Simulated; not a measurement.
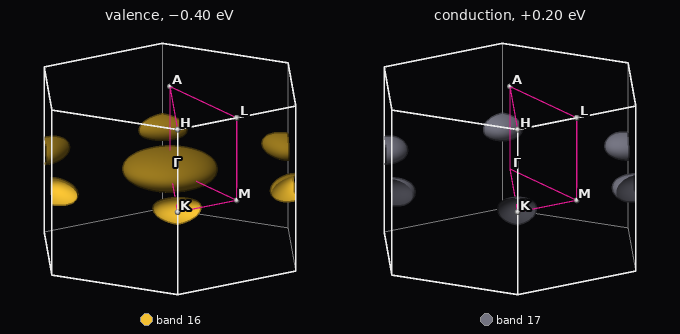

YN in space group P6_3/mmc: constant-energy surfaces at both band edges (energies from each edge).

These are results of DFT PBE, scalar-relativistic, plane waves, PAW; levels and slopes on a dense k mesh at the converged density, not measurements. No spin polarisation. Mesh 30×30×22, interpolated with the band slopes. The geometry was not relaxed. The cell comes from a database of computed structures, not from a measurement.

Masses come from a second pass at points close to the extrema; at the energies drawn a band may no longer be parabolic.

### Is the gap direct or indirect, and how large does the calculation make it?

The gap is indirect, 0.74 eV at this level of theory (semilocal functionals give gaps that are too small, and can reorder valleys that lie close).

### Give the valleys and their effective masses.

Valence band (extrema up to 0.40 eV from the edge): one maximum at Γ, principal masses 0.17, 0.95 and 0.95 mₑ; two equivalent maxima at K, 0.27 eV below the edge, principal masses 0.25, 1.01 and 1.01 mₑ. Band 16 forms the valence edge.
Conduction band (extrema up to 0.20 eV from the edge): two equivalent minima at K, principal masses 0.19, 0.58 and 0.58 mₑ. Band 17 forms the conduction edge.

Spin-orbit coupling, left out here, can change the gap, its kind, the place of the band edges and the masses, since the compound holds Y.

Time for the whole run: 70 s on 1 thread of Arm Neoverse V1, on a shared host, peak memory 0.95 GiB.
